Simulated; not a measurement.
**Run report: LiZn$_{15}$S$_{16}$ (charge −1), geometry relaxation (part 1 of 2)**

System: LiZn$_{15}$S$_{16}$ (defect cell, 32 atoms in the cell, total charge −1).
Method: DFT PBEsol, scalar-relativistic, plane waves, PAW, no spin polarisation.

The structure derives from a Materials Project entry. It belongs to a series of runs on one base structure; here: Li_Zn, charge -1, atoms relaxed at the host's cell.

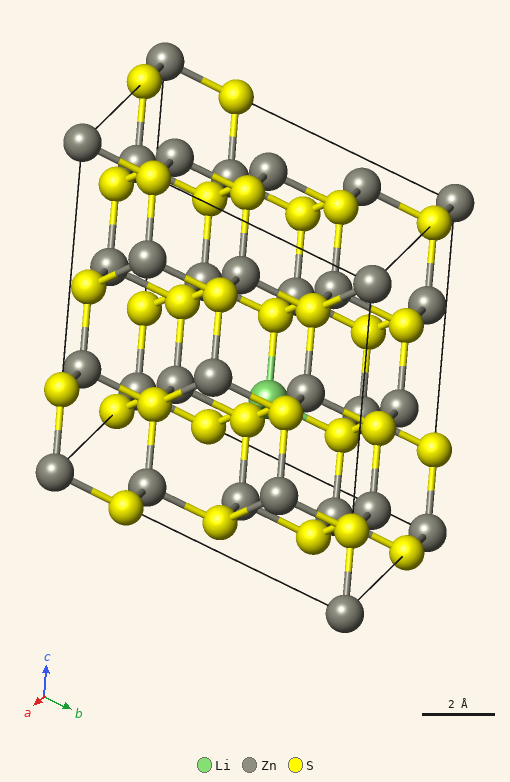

Fig. 1: The structure as given in the input (ball-and-stick view of the cell of the calculation, seen slightly off an axis). An atom can appear more than once, as a periodic image. Near neighbours in the periodic cell (some may lie outside the picture): Li has 4 S at 2.36 Å; Zn has 4 S at 2.29 to 2.33 Å; S has 1 Li at 2.36 Å and 3 Zn at 2.29 Å; S has 4 Zn at 2.32 to 2.33 Å.

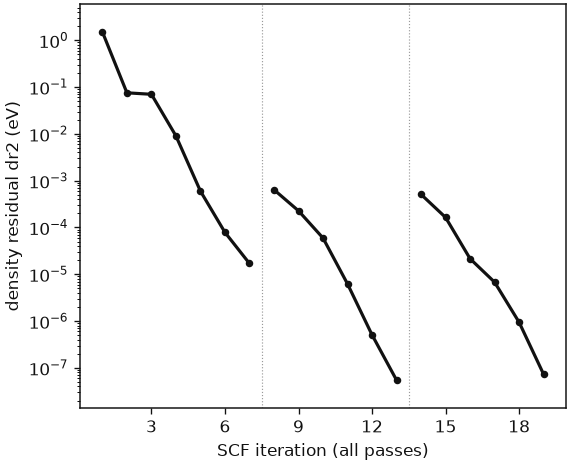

Fig. 2: Convergence of the self-consistent field: density residual dr2 against the SCF iteration. The dotted lines part the SCF passes of the relaxation: geometry steps, rejected trials and re-solves on a re-selected basis. The passes take 7, 6 and 6 iterations.

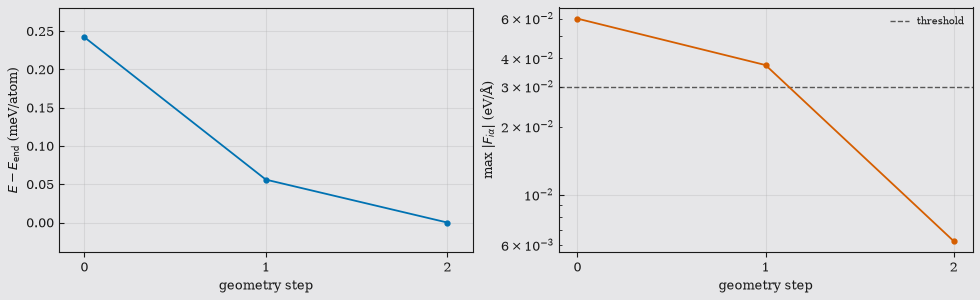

Fig. 3: Progress of the relaxation, step by step (the first geometry is step 0 here and step 1 in the log).

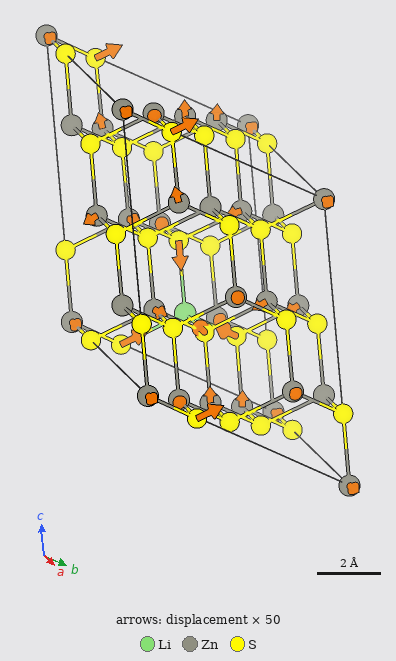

Fig. 4: The starting structure with the displacements as orange arrows, magnified 50 times (ball-and-stick view of the cell of the calculation, seen slightly off an axis). Over 2 geometry steps the energy falls by 0.2 meV per atom. The largest force component goes from 0.06 to 0.0062 eV/Å. The largest moves, 0.020 Å, are those of S17, S21, S24 and S25. Largest moves by element: S 0.020 Å, Zn 0.011 Å. Li stays in place. The cell doesn't change. Distances before and after: Li1–S17 2.361 → 2.341 Å, Zn10–S21 2.288 → 2.283 Å. (Atoms are counted from 1 in the order of the input.)

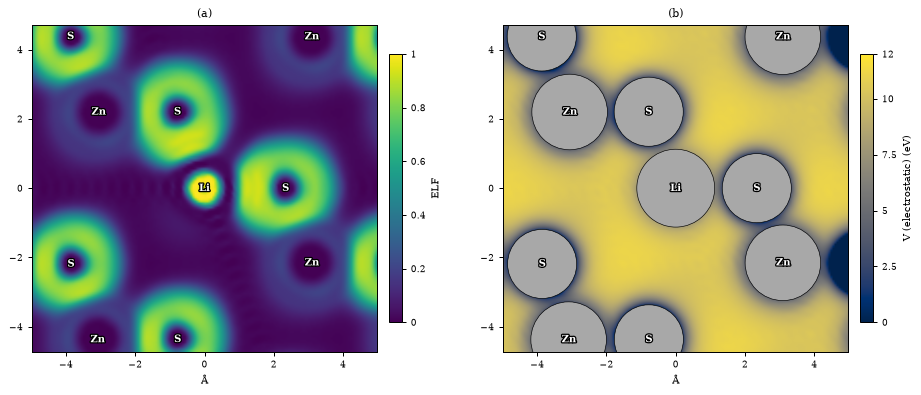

Fig. 5: (a) ELF; (b) electrostatic potential energy of an electron on the (010) plane of the calculation cell. Grey discs, where drawn, cover atomic cores. Atoms in the plane: Li, Zn and S. Zn–S (2.28 Å): the ELF is about 0.55 at the midpoint. Li–S (2.34 Å): the ELF is about 0.90 at the midpoint. Zn–S (2.32 Å): the ELF is about 0.55 at the midpoint. The strong features right at Li lie inside the PAW spheres (semicore, d or f shells) and say nothing about bonding. Outside the cores the potential energy rises away from the atoms and is highest about 2.1 Å from the nearest atoms; outside the discs it spans about 11 eV, and its zero is arbitrary. The fields are those of the smooth PAW valence density.

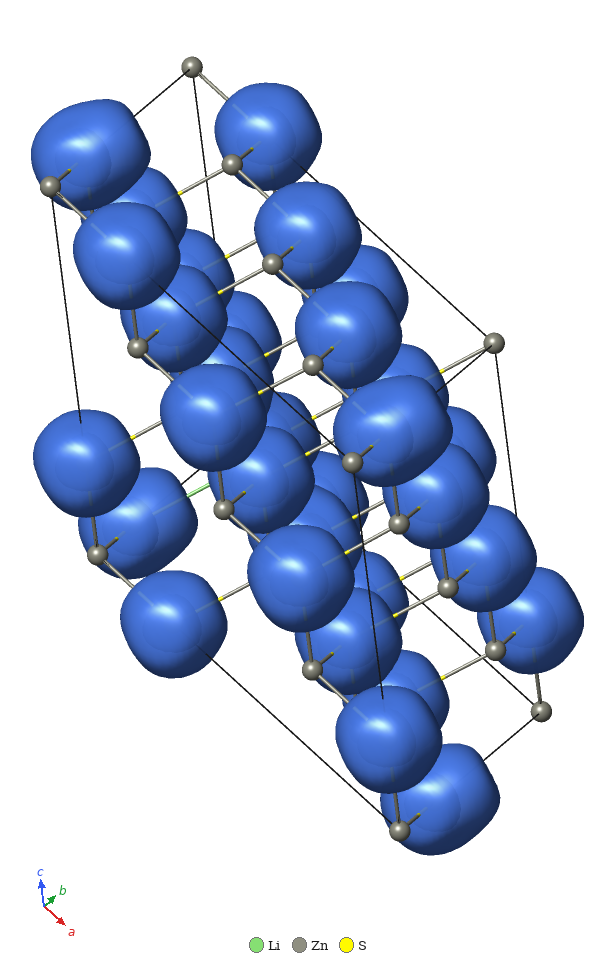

Fig. 6: Isosurface of the electron localisation function at 0.75 (blue), seen slightly off an axis. Only the valence region is drawn (cores and ρ < 0.01 e/Å³ removed). Sticks mark near contacts. The outline is the calculation cell. Along the contacts the grid gives the following. Zn–S (2.28 Å): the ELF is about 0.55 at the midpoint. Li–S (2.34 Å): the ELF is about 0.90 at the midpoint.

The input that produced these results follows, with the program's output.

## Input file
```yaml
crystal:
  lattice:
    - [-5.3561494797, -5.3561494797, 5.3561494797]
    - [5.3561494797, 5.3561494797, 5.3561494797]
    - [-5.3561494797, 5.3561494797, -5.3561494797]
  atoms:
    - { symbol: Li, position: [0.25, 0.5, 0.25] }
    - { symbol: Zn, position: [0.5012299175, 0.5, 0.0023363753] }
    - { symbol: Zn, position: [0.25, 0.7512299175, 0.0023363753] }
    - { symbol: Zn, position: [0.75, 0.5, 0.75] }
    - { symbol: Zn, position: [0.4976636247, 0.7476636247, 0.7488935422] }
    - { symbol: Zn, position: [0.25, 0.0, 0.75] }
    - { symbol: Zn, position: [0.0023363753, 0.5, 0.5012299175] }
    - { symbol: Zn, position: [0.7488935422, 0.7476636247, 0.4976636247] }
    - { symbol: Zn, position: [0.4976636247, -0.0011064578, 0.4976636247] }
    - { symbol: Zn, position: [0.25, 0.2523363753, 0.5012299175] }
    - { symbol: Zn, position: [0.0023363753, 0.7512299175, 0.25] }
    - { symbol: Zn, position: [0.75, 0.0, 0.25] }
    - { symbol: Zn, position: [0.5012299175, 0.2523363753, 0.25] }
    - { symbol: Zn, position: [-0.0012299175, 0.0011064578, -0.0012299175] }
    - { symbol: Zn, position: [0.7511064578, 0.2487700825, -0.0012299175] }
    - { symbol: Zn, position: [-0.0012299175, 0.2487700825, 0.7511064578] }
    - { symbol: S, position: [-0.0044962028, 0.2455037972, -0.0044962028] }
    - { symbol: S, position: [0.25, 0.2498886668, 0.7510349773] }
    - { symbol: S, position: [-0.0001113332, 0.5, 0.7510349773] }
    - { symbol: S, position: [0.5001113332, 0.2511463105, 0.5001113332] }
    - { symbol: S, position: [0.25, 0.5, 0.5044962028] }
    - { symbol: S, position: [0.0011463105, 0.7501113332, 0.5001113332] }
    - { symbol: S, position: [0.7510349773, 0.2498886668, 0.25] }
    - { symbol: S, position: [0.5044962028, 0.5, 0.25] }
    - { symbol: S, position: [0.25, 0.7544962028, 0.25] }
    - { symbol: S, position: [-0.0001113332, 0.0010349773, 0.25] }
    - { symbol: S, position: [0.7510349773, 0.5, -0.0001113332] }
    - { symbol: S, position: [0.5001113332, 0.7501113332, 0.0011463105] }
    - { symbol: S, position: [0.25, 0.0010349773, -0.0001113332] }
    - { symbol: S, position: [0.7489650227, 0.7488536895, 0.7489650227] }
    - { symbol: S, position: [0.4988536895, -0.0010349773, 0.7489650227] }
    - { symbol: S, position: [0.7489650227, -0.0010349773, 0.4988536895] }
  host:
    lattice:
      - [0.0, 2.6780747399, 2.6780747399]
      - [2.6780747399, 0.0, 2.6780747399]
      - [2.6780747399, 2.6780747399, 0.0]
    atoms:
      - { symbol: Zn, position: [0.0, 0.0, 0.0] }
      - { symbol: S, position: [0.25, 0.25, 0.25] }
total_charge: -1
basis:
  ecutwfc: 420
  xc_grid: 2
kpoints:
  mp_grid: { grid: [2, 2, 2], shift: [0.5, 0.5, 0.5] }
hamiltonian:
  xc: pbesol
scf:
  occupations: { method: gaussian, width: 0.02 }
output:
  forces: true
  stress: false
  eigenvalues: true
  charged_corrections:
    defect_position: [0.25, 0.5, 0.25]
    epsilon: [[8.9977, 0.0, 0.0], [0.0, 8.9977, 0.0], [0.0, 0.0, 8.9977]]
  write_density: true
  write_potential: true
  elf: true
  volumetric_format: npy
relax:
  adjacent_minimum: "off"
  f_tol: 0.03
  max_steps: 40
```

Command:
```bash
dft run input.yaml --threads 8 --pin off --max-ram 16384MiB --backend cpu --events-out ev --progress --plain --runs-dir out
```

## Output
```
Engine: dft, aarch64-unknown-linux-gnu
Pseudopotentials: kind: paw
Pseudopotential: Li, paw, valence charge 3, recommended cutoff 420 eV (normal), Li.paw
Pseudopotential: Zn, paw, valence charge 12, recommended cutoff 420 eV (normal), Zn.paw
Pseudopotential: S, paw, valence charge 6, recommended cutoff 420 eV (normal), S.paw
Functional definition: PBEsol
  exchange = pbesol_x
  correlation = pbesol_c
Crystal: 32 atoms, lattice volume = 614.636 Å³
Basis set: ecut = 420 eV, 12017 PW (Γ), exchange–correlation on 128×128×128 points (8 copies of the dense FFT grid, shifted against one another)
Bands: 172, of which v1, the nominal top of the filled ones, is band 140 counted from 1 (139 counted from 0)
Symmetry: 24 space group operations
Space group: I-43m (ITA 217), of the structure as read, at distance tolerance 8.5e-5 Å
k-points: 2 of 8 (time reversal used)
Non-local potential: Li, projectors of the file, l = 0: 3, l = 1: 2, l = 2: 1
Non-local potential: Zn, projectors of the file, l = 0: 2, l = 1: 2, l = 2: 3, l = 3: 1
Non-local potential: S, projectors of the file, l = 0: 2, l = 1: 2, l = 2: 2
PAW form: soft (Blöchl's): semilocal exchange-correlation on the pseudo side does not see the compensation charge
PAW frozen core: Zn, regenerated for the run's functional, and the local potential with it (the file was generated under x = pbe(κ = 0.804, μ = 0.2195149727645171), c = pbe(β = 0.06672455060314922))
PAW frozen core: S, regenerated for the run's functional, and the local potential with it (the file was generated under x = pbe(κ = 0.804, μ = 0.2195149727645171), c = pbe(β = 0.06672455060314922))
PAW one-centre angular grid: Li, 110 points (default); XC on 64 Gauss nodes
PAW one-centre angular grid: Zn, 590 points (default); XC on 64 Gauss nodes
PAW one-centre angular grid: S, 110 points (default); XC on 64 Gauss nodes
Initial density: superposition of atomic densities (neutral atoms scaled as one to the charged cell's electrons: chi_scale 0, normalization atom), corrected by the library's trained network
Initial wavefunctions: pseudopotential atomic-orbital guess
Functional: x = pbesol(κ = 0.804, μ = 0.12345679012345678), c = pbesol(β = 0.046)
SCF iter   1: F=—  HF=-63595.493692 eV  |F-HF|=—  |Δ(HF+E_count)|=         —  Δρ=1.98e-2  dr2=1.51e0  ethr=1.77e-3  ⟨swp⟩=6.0  Hψ=1472  notcnv=0  defer=13
preconditioner: auto → Resta (q_TF=auto, 2.393 Å⁻¹)  ε∞=6.7  [insulator: Δε(μ)=3.665 eV  Ē_g=10.431 eV  σ=0.020 eV  W_gap=1.00  n_scr=140 (ndim 8)  ℏωp=25.0 eV  f_vac=0.023  D(μ)=0.00/eV (n_scr^D=0)  ε∞_Penn≈6.7]
SCF iter   2: F=—  HF=-63595.068584 eV  |F-HF|=—  |Δ(HF+E_count)|=   4.25e-1  Δρ=2.98e-3  dr2=7.54e-2  ethr=5.38e-4  ⟨swp⟩=2.0  Hψ=655  notcnv=0  defer=51
SCF iter   3: F=—  HF=-63594.980451 eV  |F-HF|=—  |Δ(HF+E_count)|=   8.81e-2  Δρ=3.11e-3  dr2=7.01e-2  ethr=2.69e-5  ⟨swp⟩=2.0  Hψ=552  notcnv=0  defer=51
SCF iter   4: F=—  HF=-63594.964191 eV  |F-HF|=—  |Δ(HF+E_count)|=   1.63e-2  Δρ=8.29e-4  dr2=9.05e-3  ethr=2.50e-5  ⟨swp⟩=2.0  Hψ=499  notcnv=0  defer=51
SCF iter   5: F=—  HF=-63594.966675 eV  |F-HF|=—  |Δ(HF+E_count)|=   2.48e-3  Δρ=2.25e-4  dr2=5.97e-4  ethr=3.23e-6  ⟨swp⟩=2.0  Hψ=539  notcnv=0  defer=51
SCF iter   6: F=—  HF=-63594.966835 eV  |F-HF|=—  |Δ(HF+E_count)|=   1.60e-4  Δρ=1.23e-4  dr2=7.85e-5  ethr=2.13e-7  ⟨swp⟩=2.0  Hψ=670  notcnv=0  defer=51
SCF iter   7: F=-63594.966820 eV  HF=-63594.966832 eV  |F-HF|=1.22e-5  |Δ(HF+E_count)|=   2.52e-6  Δρ=6.13e-5  dr2=1.70e-5  ethr=8.04e-9  ⟨swp⟩=22.5  Hψ=4001  notcnv=0
SCF 1 converged in 7 iterations: F = -63594.966820 eV  dr2 = 1.70e-5
  greatest PAW one-centre occupation: 1.000 electrons in one spin orbital (limit 2), on the Li atom at site 0 (counted from 0), in its partial waves of l = 0
relax step   1: F+E_penalty+E_count = -63594.96682028 eV  Δ(F+E_penalty+E_count) = +0.000e0 eV  max|allowed force component| = 5.994e-2 eV/Å  Δτ_max = 0.0000 Å  (7 SCF iters, dr2 threshold 2.25e-5 eV, accepted)
Initial density: handed on by an earlier stage of this run
Initial wavefunctions: those handed on with the density
iter 1 solved again at ethr=2.24e-7 eV; its pass at ethr=3.10e-3 eV (dr2=6.26e-4 eV) is discarded
SCF iter   1: F=—  HF=-63594.972984 eV  |F-HF|=—  |Δ(HF+E_count)|=         —  Δρ=4.36e-4  dr2=6.41e-4  ethr=2.24e-7  ⟨swp⟩=2.0  Hψ=1074  notcnv=0  defer=51
preconditioner: auto → Resta (q_TF=auto, 2.393 Å⁻¹)  ε∞=6.4  [insulator: Δε(μ)=3.716 eV  Ē_g=10.733 eV  σ=0.020 eV  W_gap=1.00  n_scr=140 (ndim 8)  ℏωp=25.0 eV  f_vac=0.014  D(μ)=0.00/eV (n_scr^D=0)  ε∞_Penn≈6.4]
SCF iter   2: F=—  HF=-63594.972877 eV  |F-HF|=—  |Δ(HF+E_count)|=   1.07e-4  Δρ=2.39e-4  dr2=2.27e-4  ethr=2.24e-7  ⟨swp⟩=3.0  Hψ=571  notcnv=0  defer=51
SCF iter   3: F=—  HF=-63594.972865 eV  |F-HF|=—  |Δ(HF+E_count)|=   1.21e-5  Δρ=1.21e-4  dr2=5.95e-5  ethr=8.10e-8  ⟨swp⟩=2.0  Hψ=539  notcnv=0  defer=51
SCF iter   4: F=—  HF=-63594.972776 eV  |F-HF|=—  |Δ(HF+E_count)|=   8.89e-5  Δρ=2.60e-5  dr2=6.22e-6  ethr=2.13e-8  ⟨swp⟩=2.0  Hψ=539  notcnv=0  defer=51
SCF iter   5: F=—  HF=-63594.972775 eV  |F-HF|=—  |Δ(HF+E_count)|=   4.73e-7  Δρ=8.01e-6  dr2=5.07e-7  ethr=2.22e-9  ⟨swp⟩=2.0  Hψ=573  notcnv=0  defer=51
SCF iter   6: F=-63594.972775 eV  HF=-63594.972775 eV  |F-HF|=1.70e-8  |Δ(HF+E_count)|=   1.92e-7  Δρ=2.96e-6  dr2=5.47e-8  ethr=3.57e-11  ⟨swp⟩=13.0  Hψ=2431  notcnv=0
SCF 2 converged in 6 iterations: F = -63594.972775 eV  dr2 = 5.47e-8
relax step   2: F+E_penalty+E_count = -63594.97277545 eV  Δ(F+E_penalty+E_count) = -5.955e-3 eV  max|allowed force component| = 3.738e-2 eV/Å  Δτ_max = 0.0125 Å  (6 SCF iters, accepted)
SCF iter   1: F=—  HF=-63594.974760 eV  |F-HF|=—  |Δ(HF+E_count)|=         —  Δρ=3.80e-4  dr2=5.09e-4  ethr=1.55e-6  ⟨swp⟩=3.0  Hψ=777  notcnv=0  defer=51
preconditioner: auto → Resta (q_TF=auto, 2.393 Å⁻¹)  ε∞=6.4  [insulator: Δε(μ)=3.724 eV  Ē_g=10.731 eV  σ=0.020 eV  W_gap=1.00  n_scr=140 (ndim 8)  ℏωp=25.0 eV  f_vac=0.014  D(μ)=0.00/eV (n_scr^D=0)  ε∞_Penn≈6.4]
SCF iter   2: F=—  HF=-63594.974680 eV  |F-HF|=—  |Δ(HF+E_count)|=   8.02e-5  Δρ=2.05e-4  dr2=1.64e-4  ethr=1.82e-7  ⟨swp⟩=1.0  Hψ=396  notcnv=0  defer=51
SCF iter   3: F=—  HF=-63594.974658 eV  |F-HF|=—  |Δ(HF+E_count)|=   2.20e-5  Δρ=5.92e-5  dr2=2.15e-5  ethr=5.87e-8  ⟨swp⟩=2.0  Hψ=537  notcnv=0  defer=51
SCF iter   4: F=—  HF=-63594.974572 eV  |F-HF|=—  |Δ(HF+E_count)|=   8.66e-5  Δρ=3.28e-5  dr2=6.78e-6  ethr=7.68e-9  ⟨swp⟩=2.0  Hψ=539  notcnv=0  defer=51
SCF iter   5: F=—  HF=-63594.974570 eV  |F-HF|=—  |Δ(HF+E_count)|=   1.95e-6  Δρ=1.03e-5  dr2=9.43e-7  ethr=2.42e-9  ⟨swp⟩=2.0  Hψ=539  notcnv=0  defer=51
SCF iter   6: F=-63594.974570 eV  HF=-63594.974570 eV  |F-HF|=3.32e-9  |Δ(HF+E_count)|=   4.79e-8  Δρ=2.72e-6  dr2=7.28e-8  ethr=3.57e-11  ⟨swp⟩=11.5  Hψ=2731  notcnv=0
SCF 3 converged in 6 iterations: F = -63594.974570 eV  dr2 = 7.28e-8
relax step   3: F+E_penalty+E_count = -63594.97456970 eV  Δ(F+E_penalty+E_count) = -1.794e-3 eV  max|allowed force component| = 6.246e-3 eV/Å  Δτ_max = 0.0078 Å  (6 SCF iters, accepted)
SCF converged after 6 iterations
Free energy (F): -63594.974570 eV
Harris-Foulkes:  -63594.974570 eV  (|F-HF|=3.32e-9)
Internal energy: -63594.974570 eV  (E = F + TS)
E sigma→0 (E₀):  -63594.974570 eV
Fermi energy:    7.287519 eV
--- Per-component energies (eV) ---
  E_band       = -20.899582
  E_kinetic    = 3722.150762
  E_local      = -31196.396773  (includes V_loc(G=0)·N_el)
  E_nonlocal   = 9655.899045
  E_hartree    = 13023.560661
  E_xc         = -3599.272357
  E_vxc        = -2219.835038  (∫ρ·V_xc dr)
  E_paw        = -36229.115239  (= ΣΔE_a)
  E_vpaw       = -6029.833492  (= ΣTr[D̂ρ^β])
  E_aug_tail   = -0.005512  (compensation charges beyond the density's cutoff)
  E_ewald      = -18984.746669
  E_core_change = 12.951513  (= ΣΔE_core)
  E_smearing   = -0.000000  (= −TS)
  E_closure    = 0.000000  (closes the sum)
  E_deformation_potential = -12.042460  (in the stress; not in F)
  Σ components = -63594.974570   (vs F -63594.974570, Δ=0.00e0)
```

Cost: the PBEsol relaxation behind this (32 atoms in its input) took 23 s (wall time) on 8 threads of Arm Neoverse V1, with a peak memory of 1.4 GiB. The machine was shared, and the program was a development build.
